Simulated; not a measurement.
# Run report: Ta4C3, single-point calculation

- system: Ta4C3 (slab, 7 atoms in the cell)
- method: DFT PBE, scalar-relativistic, plane waves, PAW, no spin polarisation

The structure derives from an entry of the Crystallography Open Database. It belongs to a series of runs on one base structure; here: vacuum: 22. Figures and captions count atoms from 1; the log counts them from 0 in places.

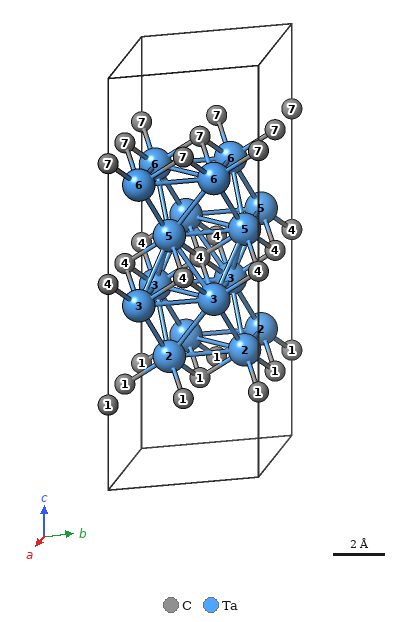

*The structure (ball-and-stick view of the 2 × 2 repeat of the cell, with the vacuum cut short, seen slightly off an axis; atoms are numbered from 1 in the order of the input). An atom can appear more than once, as a periodic image.*

Near neighbours in the periodic cell (some may lie outside the picture): C has 3 Ta at 2.20 Å; Ta has 3 C at 2.20 Å and 9 Ta at 3.04 to 3.12 Å; Ta has 3 C at 2.20 Å and 12 Ta at 3.04 to 3.12 Å; C has 6 Ta at 2.20 Å.

**The input**
```yaml
crystal:
  lattice:
    - [3.1222583849, 0.0, 0.0]
    - [-1.5611291925, 2.7039550785, 0.0]
    - [0.0, 0.0, 31.9220549831]
  atoms:
    - { symbol: C, position: [0.0, 0.0, 0.3445893444] }
    - { symbol: Ta, position: [0.3333333333, 0.6666666667, 0.3838618606] }
    - { symbol: Ta, position: [0.6666666667, 0.3333333333, 0.4607274839] }
    - { symbol: C, position: [0.0, 0.0, 0.5] }
    - { symbol: Ta, position: [0.3333333333, 0.6666666667, 0.5392725161] }
    - { symbol: Ta, position: [0.6666666667, 0.3333333333, 0.6161381394] }
    - { symbol: C, position: [0.0, 0.0, 0.6554106556] }
basis:
  ecutwfc: 420
kpoints:
  mp_grid: { grid: [12, 12, 1] }
hamiltonian:
  xc: pbe
scf:
  occupations: { method: gaussian, width: 0.1 }
output:
  forces: true
  stress: true
  eigenvalues: true
  write_density: true
  write_potential: true
  elf: true
  volumetric_format: npy
efield:
  axis: 3
  dipole_correction: true
  ramp_width: 0.04
```

Run on 1 thread of Intel Xeon @ 2.50GHz (Skylake/Cascade Lake), 189 GiB of memory available, shared host.

Launch command:
```bash
dft run input.yaml --threads 1 --pin off --max-ram 2560MiB --backend cpu --events-out ev --progress --plain --runs-dir out
```

**What the program printed**
```
Engine: dft, x86_64-unknown-linux-gnu
Pseudopotentials: kind: paw
Pseudopotential: C, paw, valence charge 4, recommended cutoff 420 eV (normal), C.paw
Pseudopotential: Ta, paw, valence charge 13, recommended cutoff 420 eV (normal), Ta.paw
Functional definition: PBE
  parameter kappa = 0.804
  parameter beta = 0.06672455060314922
  exchange = pbe_x(kappa = kappa, mu = beta*pi^2/3)
  correlation = pbe_c(beta = beta)
Crystal: 7 atoms, lattice volume = 269.500 Å³
Basis set: ecut = 420 eV, 5255 PW (Γ), exchange–correlation on 48×48×432 points (8 copies of the dense FFT grid, shifted against one another)
Bands: 39, of which v1, the nominal top of the filled ones, is band 32 counted from 1 (31 counted from 0)
Symmetry: 6 space group operations
k-points: 19 of 144 (time reversal used)
Non-local potential: C, projectors of the file, l = 0: 2, l = 1: 2, l = 2: 1
Non-local potential: Ta, projectors of the file, l = 0: 3, l = 1: 2, l = 2: 2, l = 3: 1
PAW form: soft (Blöchl's): semilocal exchange-correlation on the pseudo side does not see the compensation charge
PAW one-centre angular grid: C, 110 points (default); XC on 64 Gauss nodes
PAW one-centre angular grid: Ta, 590 points (default); XC on 64 Gauss nodes
Initial density: superposition of atomic densities (neutral atoms: chi_scale 0, normalization atom), corrected by the library's trained network
Initial wavefunctions: pseudopotential atomic-orbital guess
Functional: x = pbe(κ = 0.804, μ = 0.2195149727645171), c = pbe(β = 0.06672455060314922)
SCF iter   1: F=—  HF=-40478.831210 eV  |F-HF|=—  |Δ(HF+E_count)|=         —  Δρ=4.88e-3  dr2=1.13e-1  ethr=1.77e-3  p=0.000 e·Å  D=1.42e-13 V/Å  ΔV_dip=-0.00 eV  dr2_dipole=1.22e-6  V_vac-E_F(+/−)=7.08/7.08 eV  ⟨swp⟩=8.3  Hψ=3784  notcnv=0
efield: sawtooth ramp at fractional position 0.9800 (placed from the atoms, in the widest stretch of the axis that holds none; the zero of the levels goes with the place), width 0.0400; the density the first Hamiltonian is built on has a dipole p = 0.000 e·Å; the dipole correction subtracts the counter field D = 1.42e-13 V/Å, which shifts the + side's vacuum level by -0.00 eV against the − side's; the planar-averaged density in the ramp window peaks in size at 1.3e-6 e/Å³
preconditioner: auto → LDOS  [metal: Δε(μ)=0.022 eV  Ē_g=5.964 eV  σ=0.100 eV  W_gap=0.13  n_scr=20 (ndim 8)  ℏωp=12.8 eV  f_vac=0.598  D(μ)=3.98/eV (n_scr^D=16)  β→1.0]
SCF iter   2: F=—  HF=-40478.819921 eV  |F-HF|=—  |Δ(HF+E_count)|=   1.13e-2  Δρ=2.57e-3  dr2=1.79e-2  ethr=1.77e-4  p=0.000 e·Å  D=2.83e-5 V/Å  ΔV_dip=-0.00 eV  dr2_dipole=1.22e-6  V_vac-E_F(+/−)=6.77/6.77 eV  ⟨swp⟩=2.0  Hψ=1248  notcnv=0  defer=12
SCF iter   3: F=—  HF=-40478.816854 eV  |F-HF|=—  |Δ(HF+E_count)|=   3.07e-3  Δρ=5.02e-4  dr2=2.39e-3  ethr=2.80e-5  p=0.000 e·Å  D=9.15e-6 V/Å  ΔV_dip=-0.00 eV  dr2_dipole=1.02e-7  V_vac-E_F(+/−)=6.81/6.81 eV  ⟨swp⟩=2.2  Hψ=1029  notcnv=0  defer=12
SCF iter   4: F=—  HF=-40478.816765 eV  |F-HF|=—  |Δ(HF+E_count)|=   8.86e-5  Δρ=1.12e-4  dr2=1.14e-4  ethr=3.74e-6  p=0.000 e·Å  D=8.65e-7 V/Å  ΔV_dip=-0.00 eV  dr2_dipole=2.66e-9  V_vac-E_F(+/−)=6.80/6.80 eV  ⟨swp⟩=2.1  Hψ=1015  notcnv=0  defer=12
SCF iter   5: F=—  HF=-40478.816768 eV  |F-HF|=—  |Δ(HF+E_count)|=   2.84e-6  Δρ=2.85e-5  dr2=6.86e-6  ethr=1.78e-7  p=0.000 e·Å  D=4.89e-8 V/Å  ΔV_dip=-0.00 eV  dr2_dipole=4.30e-10  V_vac-E_F(+/−)=6.80/6.80 eV  ⟨swp⟩=2.3  Hψ=1080  notcnv=0  defer=12
SCF iter   6: F=—  HF=-40478.816746 eV  |F-HF|=—  |Δ(HF+E_count)|=   2.25e-5  Δρ=6.22e-6  dr2=2.94e-7  ethr=1.07e-8  p=-0.000 e·Å  D=-5.07e-8 V/Å  ΔV_dip=0.00 eV  dr2_dipole=6.96e-11  V_vac-E_F(+/−)=6.80/6.80 eV  ⟨swp⟩=2.5  Hψ=1229  notcnv=0  defer=8
SCF iter   7: F=-40478.816746 eV  HF=-40478.816746 eV  |F-HF|=6.50e-8  |Δ(HF+E_count)|=   2.99e-7  Δρ=1.63e-6  dr2=1.74e-8  ethr=1.56e-10  p=-0.000 e·Å  D=-2.77e-9 V/Å  ΔV_dip=0.00 eV  dr2_dipole=1.79e-12  V_vac-E_F(+/−)=6.80/6.80 eV  ⟨swp⟩=19.4  Hψ=6790  notcnv=0
SCF 1 converged in 7 iterations: F = -40478.816746 eV  dr2 = 1.74e-8
  greatest PAW one-centre occupation: 1.000 electrons in one spin orbital (limit 2), on the Ta atom at site 1 (counted from 0), in its partial waves of l = 0
WARN: The input density's exchange-correlation potential varies sharply where the density is thin. Do not read a vacuum level from v_tot or v_xc, or from such a field of the output density. On a cell that repeats whose density bears no net charge and no dipole along the vacuum's axis use v_es (v_loc + v_h of the components); under efield.dipole_correction with no amplitude use v_es + v_field, which holds any external_charges[].barrier, or the levels of the report's work_function block, which leave it out; under a non-zero efield.amplitude the vacuum is tilted and has no level; on a cell that repeats and bears such a dipole with no correction it is tilted too, and efield.dipole_correction with no amplitude gives each side of its ramp a level where efield: is served; in a cell that repeats whose density bears a net charge (total_charge, or a fill off its count) it is curved and has none; of a slab under crystal.periodic whose density bears no net charge use v_es, which has a level on each side, short of where the two are joined; of another it falls or rises all the way out and has none; of a slab beside external_charges read slab_vacuum_level instead, which it has where they leave it neutral. The grid or the basis barely resolves most such structure, and the values can differ between equally converged runs; as a rule a tighter scf.convergence.dr2_threshold does not remove it. Where the density itself ripples (under the LDA too) a higher basis.ecutwfc lessens it. The files hold the spikes' plane waves up to the density's cutoff. Files: v_tot and the like, and their columns of v_z.tsv (output.write_potential); v_xc and the like, and their columns of v_comp_z.tsv (output.write_potential_components); where files of the output density stand in their place, no point of their own thin density is over the threshold below, and this is of outcome.potential() and, of a run that writes arrays (npy), the arrays of these names. Measured: with its Gaussian average of σ = 0.25 Å subtracted twice, the exchange-correlation potential is over 0.1 eV at 106 of the grid points where the equally averaged density (valence and model cores) is under 1e-3 e/Å³, and 0.141 eV at the most among them, at an averaged density of 1.3e-8 e/Å³. See output.write_potential in the manual, Limitations
SCF converged after 7 iterations
Free energy (F): -40478.816746 eV
Harris-Foulkes:  -40478.816746 eV  (|F-HF|=6.50e-8)
Internal energy: -40478.795700 eV  (E = F + TS)
E sigma→0 (E₀):  -40478.806223 eV
Entropy (-TS):   -0.021046 eV (-3.007 meV/atom)
Fermi energy:    1.334679 eV
Dipole field:    D = 0.000002 V/Å  (p = 0.000002 e·Å, saw-weighted, corrected)
Work function:   Φ+ = 6.8016 eV   Φ− = 6.8016 eV
Levels:          The Fermi level and band energies are counted from a zero that moves with the ramp; work functions are not
--- Per-component energies (eV) ---
  E_band       = -1397.309252
  E_kinetic    = 1708.722242
  E_local      = -106041.976869  (includes V_loc(G=0)·N_el)
  E_nonlocal   = 138.434136
  E_hartree    = 52126.605943
  E_xc         = -1012.212530
  E_vxc        = -986.915865  (∫ρ·V_xc dr)
  E_paw        = -33881.329201  (= ΣΔE_a)
  E_vpaw       = -468.795295  (= ΣTr[D̂ρ^β])
  E_aug_tail   = 0.000585  (compensation charges beyond the density's cutoff)
  E_efield     = 0.000000  (sawtooth field / dipole correction)
  E_vefield    = 0.000000  (∫n·V_field dr)
  E_ewald      = 46482.959995
  E_smearing   = -0.021046  (= −TS)
  E_closure    = -0.000000  (closes the sum)
  Σ components = -40478.816746   (vs F -40478.816746, Δ=0.00e0)
--- Forces (eV/Å), atoms counted from 1 ---
  atom   1  C     -0.00000000     0.00000000     3.69651818
  atom   2  Ta    -0.00000000    -0.00000000    -3.71121455
  atom   3  Ta     0.00000000     0.00000000     0.12555800
  atom   4  C      0.00000000     0.00000000     0.00000035
  atom   5  Ta    -0.00000000    -0.00000000    -0.12555850
  atom   6  Ta     0.00000000     0.00000000     3.71121396
  atom   7  C      0.00000000     0.00000000    -3.69651699
  max |Σ_I F_I| component: 4.49e-7 eV/Å
--- Stress (GPa, compression-positive) ---
       -1.484132       0.000000      -0.000000
        0.000000      -1.484132      -0.000000
        0.000000      -0.000000      -5.632593
  P = ⅓ Tr σ = -2.8670 GPa (-28.670 kbar)
--- Band table (eV; the first three rows and the last of 19) ---
  k-point 0: bands = ["-66.5292", "-66.4983", "-65.8735", "-65.8735", "-33.3834", "-32.9720", "-32.8154", "-32.8154", "-32.7679", "-32.7679", "-32.3562", "-32.3235", "-32.1555", "-32.1555", "-32.1554", "-32.1554", "-11.3815", "-8.9942", "-8.9450", "-5.8225", "-2.7233", "-2.6258", "-2.3347", "-2.3347", "-1.0443", "0.1297", "0.1767", "0.1767", "0.2179", "0.2179", "0.8615", "1.4126", "1.4126", "3.0814", "3.0814", "3.6582", "3.6582", "4.0827", "4.2555"]
  k-point 1: bands = ["-66.5265", "-66.4964", "-65.8713", "-65.8713", "-33.3719", "-32.9772", "-32.8477", "-32.8277", "-32.8061", "-32.7734", "-32.3494", "-32.3232", "-32.1920", "-32.1904", "-32.1640", "-32.1639", "-11.2711", "-8.8766", "-8.8363", "-5.6288", "-2.9225", "-2.5331", "-2.3903", "-2.3018", "-0.9073", "-0.3610", "-0.1534", "0.2708", "0.3109", "0.3312", "1.0538", "1.1879", "1.5686", "2.5861", "2.7358", "3.7341", "3.9697", "4.0304", "4.0690"]
  k-point 2: bands = ["-66.5190", "-66.4916", "-65.8652", "-65.8652", "-33.3415", "-33.0225", "-32.9149", "-32.8938", "-32.8597", "-32.7900", "-32.3401", "-32.3332", "-32.2848", "-32.2733", "-32.1872", "-32.1869", "-10.9760", "-8.5619", "-8.5411", "-5.1085", "-3.5487", "-2.3499", "-2.2446", "-2.1928", "-0.9049", "-0.8473", "-0.5337", "0.1633", "0.3667", "0.4792", "0.5258", "1.5037", "1.9463", "1.9920", "2.5909", "3.2085", "3.8109", "4.0196", "4.4117"]
  k-point 18: bands = ["-66.4755", "-66.4755", "-65.8362", "-65.8362", "-33.2749", "-33.2485", "-33.2485", "-33.1203", "-32.9738", "-32.9738", "-32.5495", "-32.5477", "-32.4919", "-32.4919", "-32.2782", "-32.2782", "-9.7026", "-7.1776", "-7.1770", "-4.1589", "-4.1589", "-2.6363", "-1.5113", "-1.5113", "-0.9830", "-0.9336", "-0.9336", "-0.5095", "0.2810", "0.2810", "0.8353", "0.8353", "1.1679", "1.3528", "3.8288", "3.9756", "3.9756", "4.9554", "5.0289"]
```

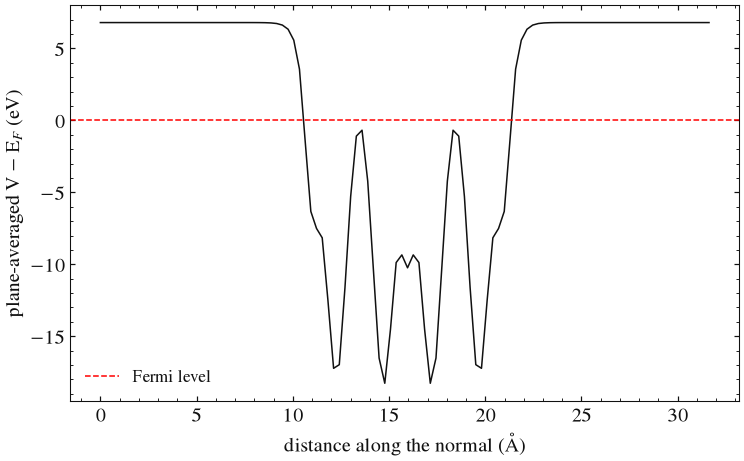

*Plane average of the electrostatic potential energy of an electron across the cell, from the Fermi level.*

The vacuum level lies 6.80 eV above the Fermi level.

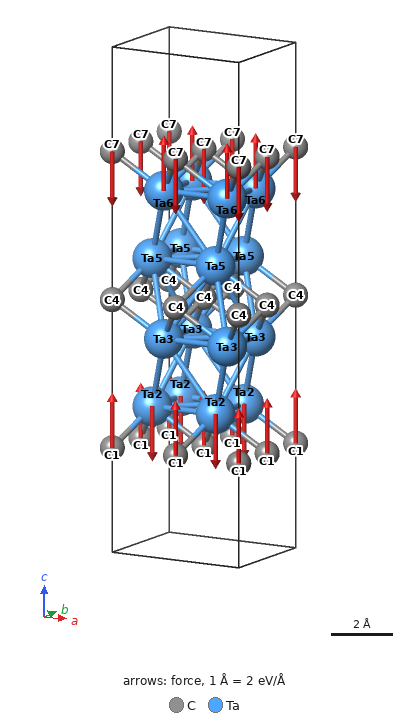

*Forces on the atoms as red arrows (ball-and-stick view of the 2 × 2 repeat of the cell, with the vacuum cut short, seen slightly off an axis; atoms are numbered from 1 in the order of the input); the smallest are left out.*

The largest act on Ta2, Ta6 (3.71 eV/Å); C1, C7 (3.70 eV/Å). The geometry is not a stationary point of this energy.

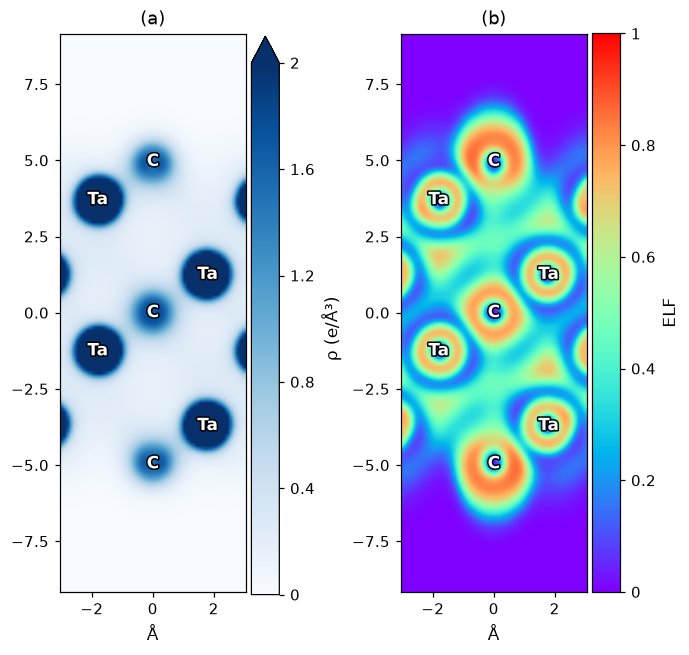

*(a) valence electron density; (b) ELF on the (110) plane of the calculation cell, a cut from vacuum to vacuum.*

Ta–C (2.20 Å): ρ is about 0.67 e/Å³ halfway; the ELF is about 0.35 at the midpoint. The density dies away to nearly zero in the vacuum. The strong features right at Ta lie inside the PAW spheres (semicore, d or f shells) and say nothing about bonding. Core electrons are frozen (PAW), so the fields are smoothed inside the atomic spheres.

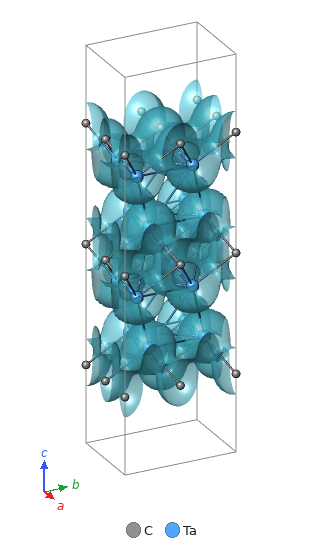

*Isosurface of the valence charge density (pseudo) at 0.4 e/Å³ (cyan), seen slightly off an axis. Sticks mark near contacts.*

At this value the density is joined into sheets; it holds about 75 % of the electrons treated as valence (semicore included). It is pinched off along the Ta–Ta (3.04 Å) and Ta–Ta (3.09 Å) contacts. On the grid the lowest density along these lines, outside the cores, is 0.65 e/Å³ (Ta–C, 2.20 Å), 0.26 e/Å³ (Ta–Ta, 3.04 Å) and 0.26 e/Å³ (Ta–Ta, 3.09 Å).

**Results in brief**

```json
{"quantity": "outcome", "value": "converged"}
{"quantity": "electrons treated", "value": "64"}
{"quantity": "free energy", "value": "−40478.8167 eV"}
{"quantity": "work function, top face", "value": "6.80 eV"}
{"quantity": "work function, bottom face", "value": "6.80 eV"}
{"quantity": "Fermi energy", "value": "1.335 eV"}
{"quantity": "gap on the k-point mesh", "value": "none (metallic)"}
{"quantity": "work function (upper face)", "value": "6.80 eV"}
{"quantity": "largest force (length of the vector)", "value": "3.711 eV/Å"}
{"quantity": "wall time", "value": "48 s"}
{"quantity": "peak memory", "value": "0.52 GiB"}
```

**Notes**

Warnings of the run: the exchange-correlation potential is rough where the density is thin. Spin–orbit coupling is left out, which matters for Ta.
